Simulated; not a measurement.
# NbC: trial inputs

Aim: change settings of a sound input for NbC at random, sound and unsound, see how each run ends, and step back from each failure until it runs.

Program: an electronic-structure code. Level of theory: DFT PBE, scalar-relativistic, plane waves, PAW for the reference; the trials change it, as their inputs show. These are calculated values, not measurements.

13 further runs of the same task are left out: 2 for a known fault of the program, 3 that didn't finish, 8 set aside as unsound or not needed.

## Step 1: The starting structure

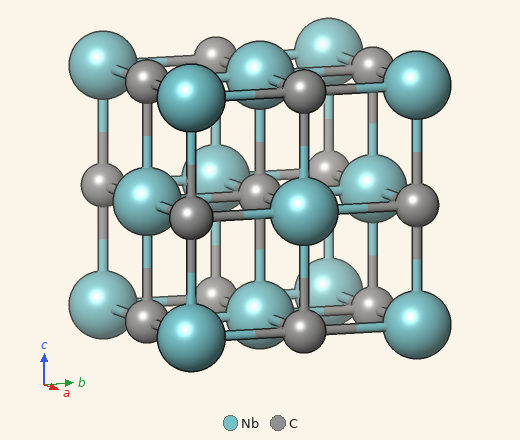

Start, viewed slightly off an axis; niobium teal, carbon grey. Atoms on the faces are drawn again on the opposite ones. The cell drawn here is the conventional one.

Structure file:

```
Nb C
1.0
     0.00000    2.25405    2.25405
     2.25405    0.00000    2.25405
     2.25405    2.25405    0.00000
Nb C
1 1
Cartesian
  0.0000 0.0000 0.0000
  2.2540 2.2540 2.2540
```

The structure comes from the Materials Project (structure only); it is used as listed.

## Step 2: The reference input

input.yaml

```yaml
crystal:
  lattice:
    - [0.0, 2.2540454612, 2.2540454612]
    - [2.2540454612, 0.0, 2.2540454612]
    - [2.2540454612, 2.2540454612, 0.0]
  atoms:
    - { symbol: Nb, position: [0.0, 0.0, 0.0] }
    - { symbol: C, position: [0.5, 0.5, 0.5] }
basis:
  ecutwfc: 420
kpoints:
  mp_grid: { grid: [10, 10, 10] }
hamiltonian:
  xc: pbe
scf:
  occupations: { method: gaussian, width: 0.1 }
output:
  forces: true
  stress: true
  eigenvalues: true
```

Its results, from an earlier run: -2402.1607 eV/atom at zero smearing, pressure -4.59 GPa, largest force 0.000 eV/Å, no gap on the mesh, in 6 SCF cycles and 2.2 s.

These settings were drawn at random to show what each does; none of the numbers is a converged property of the crystal. Energies are extrapolated to zero smearing. Many trials also carry a cap on SCF cycles, which stays when other changes are undone.

## Step 3: Trial 1

input.yaml, as its differences from that of step 2:

```diff
@@ -9,3 +9,3 @@
 basis:
-  ecutwfc: 420
+  ecutwfc: "24 Ry"
 kpoints:
@@ -14,4 +14,7 @@
   xc: pbe
+  dispersion: d3bjatm
 scf:
   occupations: { method: gaussian, width: 0.1 }
+  max_iter: 30
+  convergence: { dr2_threshold: "1e-7 eV" }
 output:
```

The run is started by

```console
dft run input.yaml --threads 1 --pin off --max-ram 1331MiB --backend cpu --events-out ev --progress --plain --runs-dir out
```

What it wrote, cut to the lines that bear on the results:

```text
Warning: basis.ecutwfc = 326.536634951856 eV is below the records' recommended 420 eV, and the density's cutoff is lower with it unless basis.ecutrho_ratio is high enough to keep the records' density cutoff: compare with a run at a higher cutoff
Warning: output.stress: scf.convergence.dr2_threshold = 1e-7 eV (the SCF's general default) is looser than the 2e-10 eV advised for a printed stress (1e-10 eV for each atom of the cell: 2). What an SCF threshold leaves in a stress goes as its square root, and in the free energy as the [...]
Warning: RAYON_NUM_THREADS=1 ignored (pool sized by the plan → 1); use --threads N
[...]
Pseudopotentials: kind: paw
Pseudopotential: Nb, paw, valence charge 13, recommended cutoff 420 eV (normal), Nb.paw
Pseudopotential: C, paw, valence charge 4, recommended cutoff 420 eV (normal), C.paw
Functional definition: PBE
[...]
Crystal: 2 atoms, lattice volume = 22.904 Å³
Basis set: ecut = 326.536634951856 eV, 331 PW (Γ), exchange–correlation on 40×40×40 points (8 copies of the dense FFT grid, shifted against one another)
Bands: 13, of which v1, the nominal top of the filled ones, is band 9 counted from 1 (8 counted from 0)
Symmetry: 48 space group operations
Space group: Fm-3m (ITA 225), of the structure as read, at distance tolerance 2.8e-5 Å
k-points: 47 of 1000
[...]
SCF iter   1: F=—  HF=-4805.123896 eV  |F-HF|=—  |Δ(HF+E_count)|=         —  Δρ=4.83e-3  dr2=4.56e-3  ethr=1.77e-3  ⟨swp⟩=5.0  Hψ=3061  notcnv=0
[...]
SCF iter   6: F=-4805.123665 eV  HF=-4805.123665 eV  |F-HF|=3.18e-11  |Δ(HF+E_count)|=   6.58e-9  Δρ=6.54e-7  dr2=5.69e-11  ethr=2.24e-11  ⟨swp⟩=3.1  Hψ=2030  notcnv=0
[...]
SCF converged after 6 iterations
Free energy (F): -4805.123665 eV
[...]
E sigma→0 (E₀):  -4805.122864 eV
Entropy (-TS):   -0.001601 eV (-0.801 meV/atom)
Fermi energy:    18.177238 eV
[...]
--- Forces (eV/Å), atoms counted from 1 ---
  atom   1  Nb    -0.00000000    -0.00000000    -0.00000000
  atom   2  C      0.00000000    -0.00000000     0.00000000
[...]
--- Stress (GPa, compression-positive) ---
       -9.819885       0.000000      -0.000000
       -0.000000      -9.819885       0.000000
        0.000000      -0.000000      -9.819885
  P = ⅓ Tr σ = -9.8199 GPa (-98.199 kbar)
--- Band table (eV; the first three rows and the last of 47) ---
  k-point 0: bands = ["-37.5213", "-13.2593", "-13.2593", "-13.2593", "4.9545", "16.9953", "16.9953", "16.9953", "18.0526", "18.0526", "18.0526", "18.5926", "18.5926"]
[...]
```

Run time: 2.5 s. Hardware: 1 thread of an x86-64 CPU, shared host; peak memory 0.29 GiB.

The run converges in 6 SCF iterations on 47 irreducible k-points: pressure -9.82 GPa, no gap on the mesh. It warns that the cutoff lies under the recommended one; that the typed SCF threshold is loose for the stress.

## Step 4: Trial 2

input.yaml, as its differences from that of step 2:

```diff
@@ -11,3 +11,3 @@
 kpoints:
-  mp_grid: { grid: [10, 10, 10] }
+  mp_grid: { grid: [9, 3, 9] }
 hamiltonian:
```

The run is started by

```console
dft run input.yaml --threads 1 --pin off --max-ram 1331MiB --backend cpu --events-out ev --progress --plain --runs-dir out
```

What it wrote:

```text
Warning: crystal.symmetry: narrowed to the stabiliser of the k-point mesh — unitary ops 48 → 8; excluded 40 operations that carry a point of the 9×3×9 mesh (shift [0, 0, 0]) off the mesh (the run samples exactly the mesh kpoints.mp_grid names, as under crystal.symmetry.detect: false, and its converged state has the mesh's symmetry, not the crystal's; ε∞, the Born charges and the force constants of a linear response (`dielectric:` by the response, `phonons.method: dfpt`) are averaged over those of the crystal's operations that the state keeps within a tolerance, where `mesh_tensors`, `unaveraged_element` or `gamma_mean_max_change_ev_ang2` stands beside them; a row that `dielectric.field_direction` solves alone is averaged likewise, with nothing beside; a Γ-centred mesh of equal divisions is mapped onto itself by every operation and keeps the whole group, as does a half-shifted one under kpoints.further_shifts: images)
Warning: RAYON_NUM_THREADS=1 ignored (pool sized by the plan → 1); use --threads N
Engine: dft, x86_64-unknown-linux-gnu
Pseudopotentials: kind: paw
Pseudopotential: Nb, paw, valence charge 13, recommended cutoff 420 eV (normal), Nb.paw
Pseudopotential: C, paw, valence charge 4, recommended cutoff 420 eV (normal), C.paw
Functional definition: PBE
  parameter kappa = 0.804
  parameter beta = 0.06672455060314922
  exchange = pbe_x(kappa = kappa, mu = beta*pi^2/3)
  correlation = pbe_c(beta = beta)
Crystal: 2 atoms, lattice volume = 22.904 Å³
Basis set: ecut = 420 eV, 459 PW (Γ), exchange–correlation on 48×48×48 points (8 copies of the dense FFT grid, shifted against one another)
Bands: 13, of which v1, the nominal top of the filled ones, is band 9 counted from 1 (8 counted from 0)
Symmetry: 8 space group operations
k-points: 50 of 243
Non-local potential: Nb, projectors of the file, l = 0: 3, l = 1: 2, l = 2: 2, l = 3: 1
Non-local potential: C, projectors of the file, l = 0: 2, l = 1: 2, l = 2: 1
PAW form: soft (Blöchl's): semilocal exchange-correlation on the pseudo side does not see the compensation charge
PAW one-centre angular grid: Nb, 590 points (default); XC on 64 Gauss nodes
PAW one-centre angular grid: C, 110 points (default); XC on 64 Gauss nodes
Initial density: superposition of atomic densities (neutral atoms: chi_scale 0, normalization atom), corrected by the library's trained network
Initial wavefunctions: pseudopotential atomic-orbital guess
Functional: x = pbe(κ = 0.804, μ = 0.2195149727645171), c = pbe(β = 0.06672455060314922)
SCF iter   1: F=—  HF=-4804.296046 eV  |F-HF|=—  |Δ(HF+E_count)|=         —  Δρ=6.79e-3  dr2=1.17e-2  ethr=1.77e-3  ⟨swp⟩=5.0  Hψ=3361  notcnv=0
preconditioner: auto → none  [metal: Δε(μ)=0.084 eV  Ē_g=9.158 eV  σ=0.100 eV  W_gap=0.40  n_scr=8 (ndim 8)  ℏωp=23.3 eV  f_vac=0.000  D(μ)=1.47/eV (n_scr^D=14)  sad-step TF]
SCF iter   2: F=—  HF=-4804.294372 eV  |F-HF|=—  |Δ(HF+E_count)|=   1.67e-3  Δρ=4.61e-3  dr2=5.92e-3  ethr=6.88e-5  ⟨swp⟩=1.0  Hψ=1050  notcnv=0
SCF iter   3: F=—  HF=-4804.293097 eV  |F-HF|=—  |Δ(HF+E_count)|=   1.28e-3  Δρ=3.74e-4  dr2=2.04e-5  ethr=3.48e-5  ⟨swp⟩=2.2  Hψ=787  notcnv=0
SCF iter   4: F=—  HF=-4804.293094 eV  |F-HF|=—  |Δ(HF+E_count)|=   2.77e-6  Δρ=1.09e-4  dr2=1.55e-6  ethr=1.20e-7  ⟨swp⟩=2.0  Hψ=1016  notcnv=0
iter 5 did not close the SCF: its close was put off for the readings that it lacked (scf_convergence_deferred on its scf_iter line)
SCF iter   5: F=-4804.293094 eV  HF=-4804.293094 eV  |F-HF|=3.75e-8  |Δ(HF+E_count)|=   1.79e-7  Δρ=2.67e-5  dr2=5.96e-8  ethr=9.12e-9  ⟨swp⟩=2.7  Hψ=1048  notcnv=0
SCF iter   6: F=-4804.293094 eV  HF=-4804.293094 eV  |F-HF|=1.40e-10  |Δ(HF+E_count)|=   5.77e-8  Δρ=2.07e-6  dr2=4.96e-10  ethr=3.50e-10  ⟨swp⟩=3.5  Hψ=2359  notcnv=0
SCF 1 converged in 6 iterations: F = -4804.293094 eV  dr2 = 4.96e-10
SCF converged after 6 iterations
Free energy (F): -4804.293094 eV
Harris-Foulkes:  -4804.293094 eV  (|F-HF|=1.40e-10)
Internal energy: -4804.286384 eV  (E = F + TS)
E sigma→0 (E₀):  -4804.289739 eV
Entropy (-TS):   -0.006710 eV (-3.355 meV/atom)
Fermi energy:    18.255483 eV
--- Per-component energies (eV) ---
  E_band       = -41.476159
  E_kinetic    = 482.701890
  E_local      = -716.727219  (includes V_loc(G=0)·N_el)
  E_nonlocal   = 143.659194
  E_hartree    = 217.540221
  E_xc         = -224.596160
  E_vxc        = -273.891533  (∫ρ·V_xc dr)
  E_paw        = -3171.212555  (= ΣΔE_a)
  E_vpaw       = -112.298750  (= ΣTr[D̂ρ^β])
  E_aug_tail   = 0.000020  (compensation charges beyond the density's cutoff)
  E_ewald      = -1535.651775
  E_smearing   = -0.006710  (= −TS)
  E_closure    = 0.000000  (closes the sum)
  Σ components = -4804.293094   (vs F -4804.293094, Δ=0.00e0)
--- Forces (eV/Å), atoms counted from 1 ---
  atom   1  Nb    -0.00000000     0.00000000    -0.00000000
  atom   2  C      0.00000000     0.00000000     0.00000000
  max |Σ_I F_I| component: 2.37e-30 eV/Å
--- Stress (GPa, compression-positive) ---
       -4.136507       0.000000      -1.511233
        0.000000      -4.520652       0.000000
       -1.511233       0.000000      -4.136507
  P = ⅓ Tr σ = -4.2646 GPa (-42.646 kbar)
--- Band table (eV; the first three rows and the last of 50) ---
  k-point 0: bands = ["-37.5175", "-13.2868", "-13.2447", "-13.2373", "4.9683", "16.9867", "16.9886", "17.0094", "18.0574", "18.0635", "18.0729", "18.5892", "18.5992"]
  k-point 1: bands = ["-37.5064", "-13.3347", "-13.2957", "-13.2510", "5.2652", "15.8819", "16.2370", "16.2472", "17.5026", "17.5223", "18.6063", "20.4901", "20.4917"]
  k-point 2: bands = ["-37.4783", "-13.5681", "-13.3182", "-13.2736", "6.0769", "14.1292", "14.8334", "14.8434", "18.2233", "18.2435", "19.2181", "22.8319", "22.8333"]
  k-point 49: bands = ["-37.3906", "-13.8930", "-13.5412", "-13.5342", "6.4744", "14.0493", "14.3378", "16.2307", "17.0628", "21.1795", "21.1974", "21.4431", "24.3451"]
```

Wall time 2.3 s (1 thread of an x86-64 CPU, shared host); peak memory 0.3 GiB.

The run converges in 6 SCF iterations on 50 irreducible k-points: energy 15.9 meV per atom above the reference, pressure -4.26 GPa, no gap on the mesh. It warns that the mesh lowers the symmetry.

## Step 5: Trial 3

input.yaml, as its differences from that of step 2:

```diff
@@ -9,3 +9,3 @@
 basis:
-  ecutwfc: 420
+  ecutwfc: 300
 kpoints:
@@ -16,2 +16,4 @@
   occupations: { method: gaussian, width: 0.1 }
+  mixing: { preconditioner: local_kerker }
+  max_iter: 100
 output:
```

The run is started by

```console
dft run input.yaml --threads 1 --pin off --max-ram 1331MiB --backend cpu --events-out ev --progress --plain --runs-dir out
```

What it wrote, cut to the lines that bear on the results:

```text
Warning: basis.ecutwfc = 300 eV is below the records' recommended 420 eV, and the density's cutoff is lower with it unless basis.ecutrho_ratio is high enough to keep the records' density cutoff: compare with a run at a higher cutoff
Warning: RAYON_NUM_THREADS=1 ignored (pool sized by the plan → 1); use --threads N
[...]
Pseudopotentials: kind: paw
Pseudopotential: Nb, paw, valence charge 13, recommended cutoff 420 eV (normal), Nb.paw
Pseudopotential: C, paw, valence charge 4, recommended cutoff 420 eV (normal), C.paw
Functional definition: PBE
[...]
Crystal: 2 atoms, lattice volume = 22.904 Å³
Basis set: ecut = 300 eV, 283 PW (Γ), exchange–correlation on 40×40×40 points (8 copies of the dense FFT grid, shifted against one another)
Bands: 13, of which v1, the nominal top of the filled ones, is band 9 counted from 1 (8 counted from 0)
Symmetry: 48 space group operations
Space group: Fm-3m (ITA 225), of the structure as read, at distance tolerance 2.8e-5 Å
k-points: 47 of 1000
[...]
SCF iter   1: F=—  HF=-4804.152900 eV  |F-HF|=—  |Δ(HF+E_count)|=         —  Δρ=6.33e-3  dr2=3.37e-3  ethr=1.77e-3  ⟨swp⟩=5.0  Hψ=3015  notcnv=0
[...]
SCF iter   6: F=-4804.154008 eV  HF=-4804.154008 eV  |F-HF|=8.64e-11  |Δ(HF+E_count)|=   4.07e-9  Δρ=1.59e-6  dr2=3.00e-10  ethr=8.31e-11  ⟨swp⟩=3.0  Hψ=2089  notcnv=0
[...]
SCF converged after 6 iterations
Free energy (F): -4804.154008 eV
[...]
E sigma→0 (E₀):  -4804.153213 eV
Entropy (-TS):   -0.001591 eV (-0.796 meV/atom)
Fermi energy:    18.189980 eV
[...]
--- Forces (eV/Å), atoms counted from 1 ---
  atom   1  Nb    -0.00000000    -0.00000000     0.00000000
  atom   2  C      0.00000000    -0.00000000    -0.00000000
[...]
--- Stress (GPa, compression-positive) ---
       -3.140566       0.000000       0.000000
        0.000000      -3.140566      -0.000000
        0.000000       0.000000      -3.140566
  P = ⅓ Tr σ = -3.1406 GPa (-31.406 kbar)
--- Band table (eV; the first three rows and the last of 47) ---
  k-point 0: bands = ["-37.5323", "-13.2654", "-13.2654", "-13.2654", "4.9434", "16.9999", "16.9999", "16.9999", "18.0668", "18.0668", "18.0668", "18.5954", "18.5954"]
[...]
```

Run time: 1.7 s. Hardware: 1 thread of an x86-64 CPU, shared host; peak memory 0.28 GiB.

The run converges in 6 SCF iterations on 47 irreducible k-points: energy 84.1 meV per atom above the reference, pressure -3.14 GPa, no gap on the mesh. It warns that the cutoff lies under the recommended one.

## Step 6: Trial 4

input.yaml, as its differences from that of step 2:

```diff
@@ -13,5 +13,5 @@
 hamiltonian:
-  xc: pbe
+  xc: lda
 scf:
-  occupations: { method: gaussian, width: 0.1 }
+  occupations: { method: fermi_dirac, width: "100 K" }
 output:
@@ -20 +20,3 @@
   eigenvalues: true
+magnetization:
+  spin_polarized: true
```

The run is started by

```console
dft run input.yaml --threads 1 --pin off --max-ram 1331MiB --backend cpu --events-out ev --progress --plain --runs-dir out
```

What it wrote, cut to the lines that bear on the results:

```text
Warning: RAYON_NUM_THREADS=1 ignored (pool sized by the plan → 1); use --threads N
band count auto-derived: 14 (N_el = 17.0; filled up to band 9; 13 by the electrons, moments and atoms)
[...]
Pseudopotentials: kind: paw
Pseudopotential: Nb, paw, valence charge 13, recommended cutoff 420 eV (normal), Nb.paw
Pseudopotential: C, paw, valence charge 4, recommended cutoff 420 eV (normal), C.paw
Functional definition: SPW92
[...]
Crystal: 2 atoms, lattice volume = 22.904 Å³
Basis set: ecut = 420 eV, 459 PW (Γ)
Bands: 14, of which v1, the nominal top of the filled ones, is band 9 counted from 1 (8 counted from 0)
Symmetry: 48 space group operations
Space group: Fm-3m (ITA 225), of the structure as read, at distance tolerance 2.8e-5 Å
k-points: 47 of 1000
[...]
SCF converged after 10 iterations
Magnetization: 0.0000 μB (8.5000 up, 8.5000 down)
Absolute magnetization: 0.0000 μB (∫|ρ↑−ρ↓|)
Spin contamination: 0.0000 ħ² per cell (⟨S²⟩ above its minimum at these occupations)
Per-site moments (μB) at R_I (Å): [(0.0, 0.9297937527450001), (0.0, 0.9297937527450001)]
Free energy (F): -4686.785589 eV
[...]
E sigma→0 (E₀):  -4686.785431 eV
Entropy (-TS):   -0.000316 eV (-0.158 meV/atom)
Fermi energy:    17.813119 eV
[...]
--- Forces (eV/Å), atoms counted from 1 ---
  atom   1  Nb    -0.00000000    -0.00000000     0.00000000
  atom   2  C      0.00000000     0.00000000     0.00000000
[...]
--- Stress (GPa, compression-positive) ---
      -16.308254       0.000000       0.000000
       -0.000000     -16.308254      -0.000000
        0.000000      -0.000000     -16.308254
  P = ⅓ Tr σ = -16.3083 GPa (-163.083 kbar)
--- Band table (eV; the first three rows and the last of 94) ---
  k-point 0 ↑: bands = ["-37.6472", "-13.4410", "-13.4410", "-13.4410", "4.8178", "16.6830", "16.6830", "16.6830", "17.7830", "17.7830", "17.7830", "18.2998", "18.2998", "25.3926"]
[...]
```

Wall time 3.7 s (1 thread of an x86-64 CPU, shared host); peak memory 0.29 GiB.

The run converges in 10 SCF iterations on 47 irreducible k-points: pressure -16.31 GPa, no gap on the mesh, cell moment 0.00 μB. It warns that no starting moments were given.

## Step 7: Trial 5

input.yaml, as its differences from that of step 2:

```diff
@@ -16,2 +16,4 @@
   occupations: { method: gaussian, width: 0.1 }
+  convergence: { dr2_threshold: tight }
+  max_iter: 57
 output:
```

The run is started by

```console
dft run input.yaml --threads 1 --pin off --max-ram 1331MiB --backend cpu --events-out ev --progress --plain --runs-dir out
```

What it wrote:

```text
Error: YAML parse error: error: line 17 column 33: expected `<number> [<unit>]`, got `tight`
  --> <input>:17:33
   |
15 | scf:
16 |   occupations: { method: gaussian, width: 0.1 }
17 |   convergence: { dr2_threshold: tight }
   |                                 ^ expected `<number> [<unit>]`, got `tight`
18 |   max_iter: 57
19 | output:
   |
```

It took 0.02 s on 1 thread, shared host; peak memory 0.05 GiB.

The program refuses the input.

With the SCF limits set back no drawn change is left, and the reference run shows that this converges.

## Step 8: Trial 6

input.yaml

```yaml
crystal:
  lattice:
    - [0.0, 2.2540454612, 2.2540454612]
    - [2.2540454612, 0.0, 2.2540454612]
    - [2.2540454612, 2.2540454612, 0.0]
  atoms:
    - { symbol: Nb, position: [0.0, 0.0, 0.0] }
    - { symbol: C, position: [0.5, 0.5, 0.5] }
total_charge: -2
basis:
  ecutrho_ratio: 4
kpoints:
  mp_grid: { grid: [11, 2, 3] }
hamiltonian:
  xc: pbe
  pseudopotentials: { kind: nc }
scf:
  occupations: { method: tetrahedron_uncorrected }
  self_checks: high
output:
  forces: true
  stress: true
  eigenvalues: true
  dos: {}
```

The run is started by

```console
dft run input.yaml --threads 1 --pin off --max-ram 1331MiB --backend cpu --events-out ev --progress --plain --runs-dir out
```

What it wrote, cut to the lines that bear on the results:

```text
Warning: crystal.symmetry: narrowed to the stabiliser of the k-point mesh — unitary ops 48 → 2; excluded 46 operations that carry a point of the 11×2×3 mesh (shift [0, 0, 0]) off the mesh (the run samples exactly the mesh kpoints.mp_grid names, as under crystal.symmetry.detect: false, and [...]
Warning: RAYON_NUM_THREADS=1 ignored (pool sized by the plan → 1); use --threads N
band count auto-derived: 15 (N_el = 19.0; filled up to band 10; 14 by the electrons, moments and atoms)
[...]
Pseudopotentials: kind: nc
Pseudopotential: Nb, nc, valence charge 13, recommended cutoff 1115.666836 eV (normal), Nb.nc.paw
Pseudopotential: C, nc, valence charge 4, recommended cutoff 1115.666836 eV (normal), C.nc.paw
Functional definition: PBE
[...]
Crystal: 2 atoms, lattice volume = 22.904 Å³
Basis set: ecut = 1115.666836 eV, 1917 PW (Γ), exchange–correlation on 72×72×72 points (8 copies of the dense FFT grid, shifted against one another)
Bands: 15, of which v1, the nominal top of the filled ones, is band 10 counted from 1 (9 counted from 0)
Symmetry: 2 space group operations
k-points: 34 of 66
[...]
SCF iter   1: F=—  HF=-1940.878420 eV  |F-HF|=—  |Δ(HF+E_count)|=         —  Δρ=3.00e-1  dr2=2.81e1  ethr=3.10e-3  ⟨swp⟩=6.4  Hψ=3120  notcnv=0
[...]
SCF iter   8: F=-1931.747217 eV  HF=-1931.747217 eV  |F-HF|=9.98e-10  |Δ(HF+E_count)|=   1.27e-7  Δρ=3.38e-6  dr2=1.69e-9  ethr=4.04e-10  ⟨swp⟩=3.2  Hψ=2449  notcnv=0
[...]
SCF converged after 8 iterations
Free energy (F): -1931.747217 eV
[...]
E sigma→0 (E₀):  -1931.747217 eV
Entropy (-TS):   -0.109323 eV (-54.662 meV/atom)
Fermi energy:    20.483459 eV
[...]
--- Forces (eV/Å), atoms counted from 1 ---
  atom   1  Nb     0.00000000     0.00000000     0.00000000
  atom   2  C      0.00000000     0.00000000     0.00000000
[...]
--- Stress (GPa, compression-positive) ---
      -56.530961       4.841194      -5.621998
        4.841194     -56.839326      -1.707846
       -5.621998      -1.707846     -59.374475
  P = ⅓ Tr σ = -57.5816 GPa (-575.816 kbar)
--- Band table (eV; the first three rows and the last of 34) ---
  k-point 0: bands = ["-35.9509", "-11.9736", "-11.8968", "-11.8610", "4.5107", "17.0568", "17.0975", "17.1419", "17.7969", "17.8241", "17.8343", "19.0308", "19.0666", "25.0537", "27.0252"]
[...]
```

Run time: 5.8 s. Hardware: 1 thread of an x86-64 CPU, shared host; peak memory 0.31 GiB.

The run converges in 8 SCF iterations on 34 irreducible k-points: pressure -57.58 GPa (with the neutralising background of the charged cell), no gap on the mesh. It warns that the mesh lowers the symmetry.

(Continued in part 2 of 2.)
